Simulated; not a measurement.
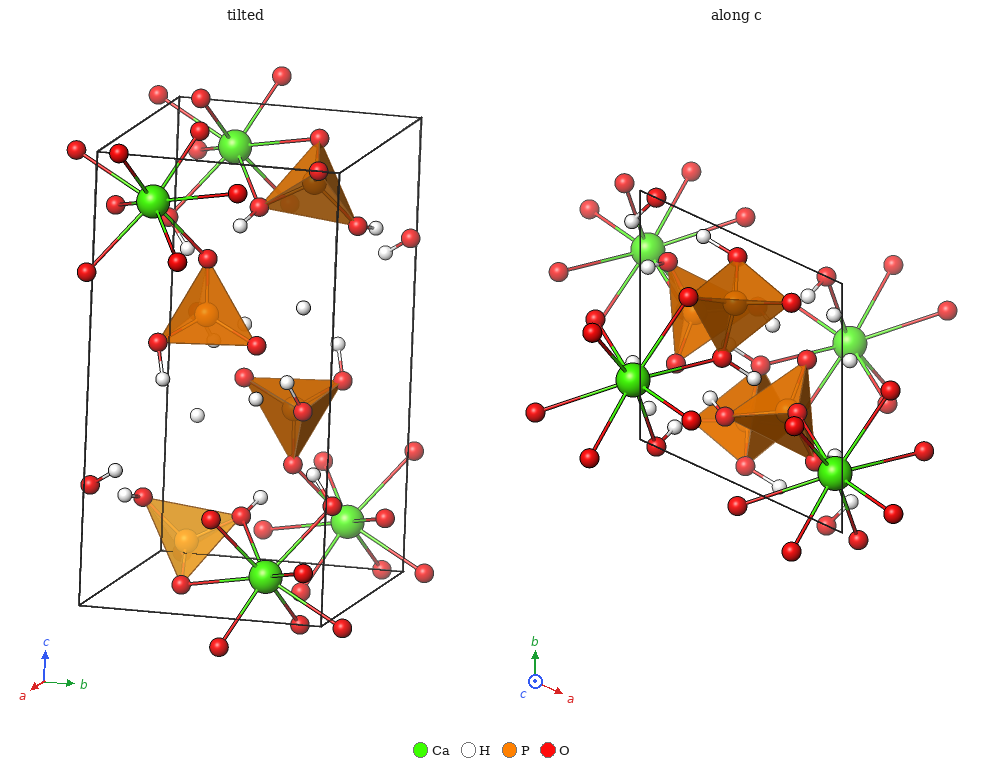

An orthographic polyhedral view of the structure, slightly off an axis and along the c axis. The outline marks the conventional unit cell. Some neighbours outside the box are added.

Edges and angles: a = 5.62 Å, b = 6.26 Å, c = 11.85 Å, α = 93.29°, β = 96.20°, γ = 114.23°.

The composition is CaP2H6O9.

Question: What surrounds each P atom?

Answer: Each P has four O in a distorted tetrahedral arrangement at about 1.5 to 1.6 Å.

Question: What are the neighbours of H?

Answer: One O at about 1.0 Å.

Question: Describe the bonded network.

Answer: The contacts within bonding distance build CaP2H6O9 layers parallel to (001).

Question: What shapes are drawn, and how do they link up?

Answer: The polyhedra are PO4 tetrahedra; they share no atoms with one another.

Its origin is a structure based on an entry of the Crystallography Open Database. The geometry comes from a coarse first relaxation with DFT PBE+D3(BJ), scalar-relativistic, plane waves, PAW.

The PBE+D3(BJ) cell relaxation behind this (36 atoms in its input) took 43 s on 8 threads of Intel Xeon Platinum 8559C (Emerald Rapids), with a peak memory of 2.4 GiB. The host was shared with other jobs. The program was a development build.
